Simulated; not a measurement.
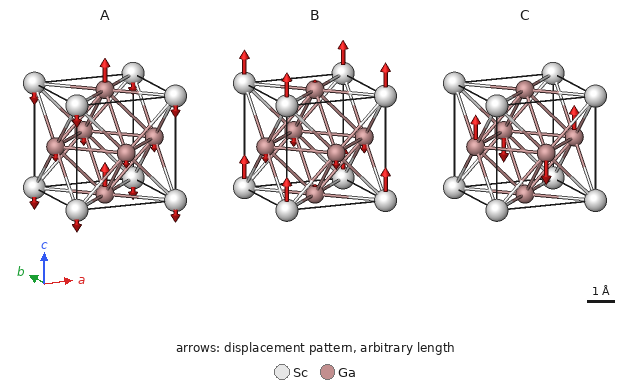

Modes of solid ScGa3 at 1.02 times its rest volume, space group Pm-3m (No. 221), at the zone centre (one member of each degenerate set). Displacements are drawn as red arrows; their common scale and sign are arbitrary. A ball-and-stick model of the cell of the calculation, seen slightly off an axis.

Computed with an electronic-structure code, DFT LDA, scalar-relativistic, plane waves, PAW.

The frequencies depend somewhat on the k-mesh and the smearing.

> Give the symmetry species and the selection rules of each.

A is T₁u, infrared-active by symmetry (131 cm⁻¹). B is T₁u, infrared-active by symmetry (254 cm⁻¹). C is T₂u, silent by symmetry (neither infrared- nor Raman-active) (132 cm⁻¹). The crystal has a centre of inversion, so no mode is both. In a metal the free carriers screen the infrared response.

Time and hardware: the LDA phonon run behind this took 2.5 min of wall time on one thread of Arm Neoverse V2, with a peak memory of 1.7 GiB. The host was shared, so the time is rough. The program was a development build.
